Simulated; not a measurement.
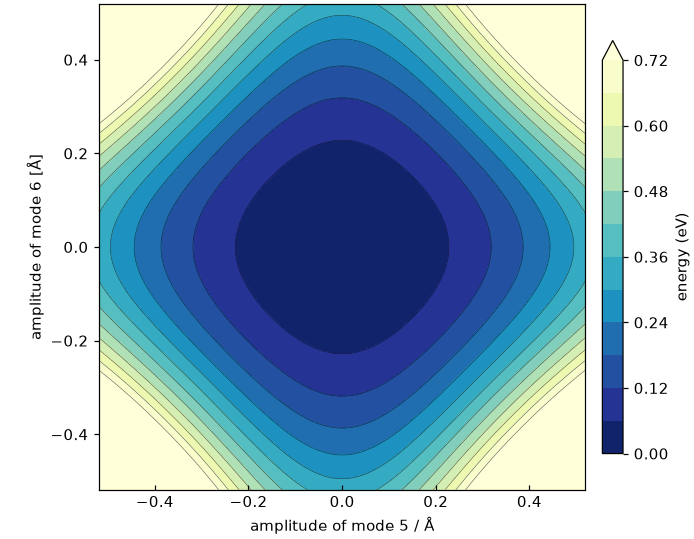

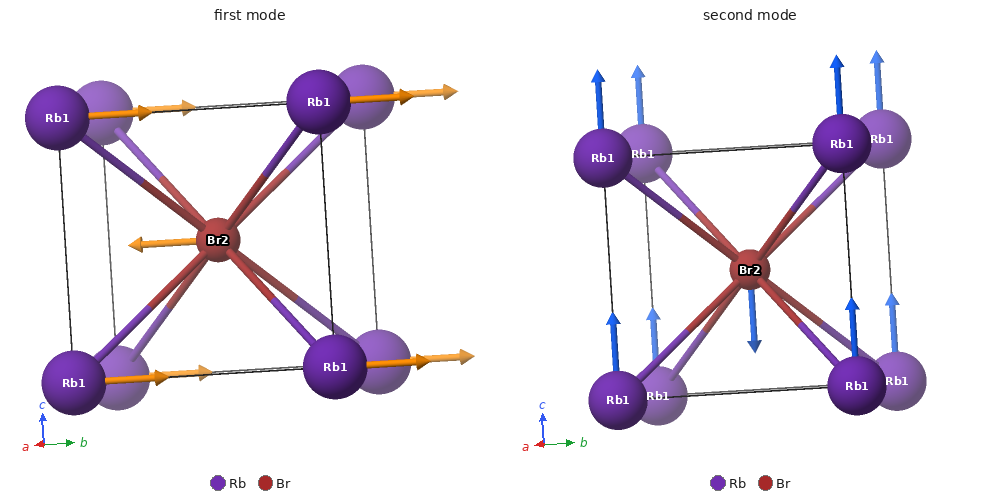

Energy landscape of RbBr (Pm-3m, No. 221; 2 atoms in the cell). The energy is mapped over two normal modes frozen in (zone-centre modes of the 2-atom cell of this scan). Coordinates scanned: (1) amplitude of mode 5 (63 cm⁻¹), largest displacement; (2) amplitude of mode 6 (63 cm⁻¹), largest displacement. Nothing is relaxed (the cell and all other modes fixed). The scan uses an 11 × 11 grid; 21 points were computed and 100 follow by symmetry. Points are written as (first, second). Energies: eV per cell, counted from the lowest grid point. Computed with DFT PBE, scalar-relativistic, plane waves, PAW. Settings: cutoff 420 eV, k-mesh 6×6×6, gaussian smearing 0.05 eV, no spin polarisation.

In the figure: filled contours, one colour for all values above the top of the scale. Between grid points the surface is interpolated. The second picture is the structure at the lowest point

Q: What does the map say about the system?

A: The lowest grid point is at (0.000 Å, 0.000 Å). No other kind of well shows on this grid. The highest grid point, (−0.519 Å, −0.519 Å), lies 1.87 eV above the lowest. The gap on the k-mesh is 3.9 eV at the lowest point and runs from 3.9 to 4.1 eV over the map.

The input of one point:

```yaml
crystal:
  lattice:
    - [4.1929021031, 0.0, 0.0]
    - [0.0, 4.1929021031, 0.0]
    - [0.0, 0.0, 4.1929021031]
  atoms:
    - { symbol: Rb, position: [0.0, 0.0, 0.0] }
    - { symbol: Br, position: [0.5, 0.5, 0.5] }
basis:
  ecutwfc: 420
kpoints:
  mp_grid: { grid: [6, 6, 6] }
hamiltonian:
  xc: pbe
  pseudopotentials: { kind: paw }
scf:
  occupations: { method: gaussian, width: 0.05 }
output:
  forces: true
  stress: true
  eigenvalues: true
  write_density: true
  write_potential: true
  elf: true
  volumetric_format: npy
```

Each point was launched as `dft run input.yaml --threads 1 --pin off --max-ram 2048MiB --backend cpu --events-out ev --progress --plain --runs-dir out`. Time for the 21 points that were run: 3.3 min on 1 thread of Arm Neoverse N1, with other jobs on the host.
